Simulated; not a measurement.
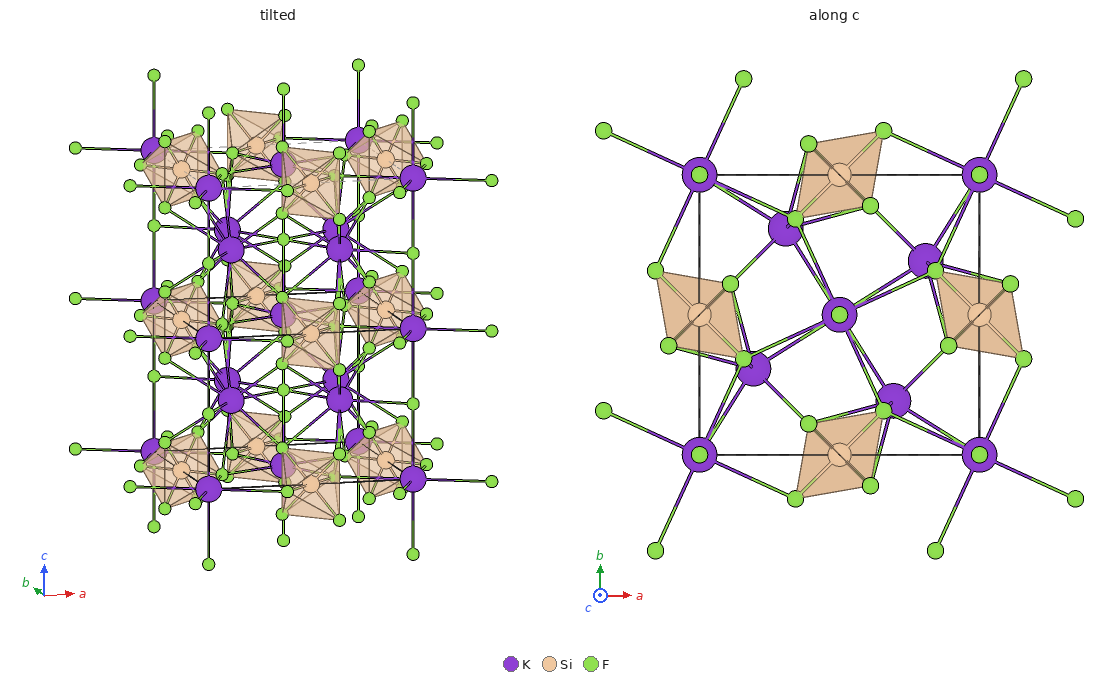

The image is a polyhedral drawing of a crystal, viewed slightly off an axis and along the c axis. One conventional unit cell is drawn solid; the view covers 1×1×2 cells. A few atoms beyond the faces are included. Cell: a = 7.610 Å, b = 7.610 Å, c = 5.506 Å, α = 90.00°, β = 90.00°, γ = 90.00°.

In words:

- Composition: K3SiF7.
- The lattice is primitive tetragonal and the space group P4/mbm (No. 127).
- With Z = 2, the cell contains 6 K, 2 Si, 14 F.
- By contacts within bonding range, the coordination numbers are K 6 to 10 (mean 8.7), Si 6 and F 4 to 6 (mean 4.6).

The cell started as a structure listed in the Materials Project. Earlier steps of the study may have refined or changed the cell and positions. It was run through an electronic-structure code as a DFT input.

Run time: the run behind this (22 atoms in its input) took 1.9 min of wall time on one thread of Arm Neoverse N1. The host was shared with other jobs. The program was a development build.
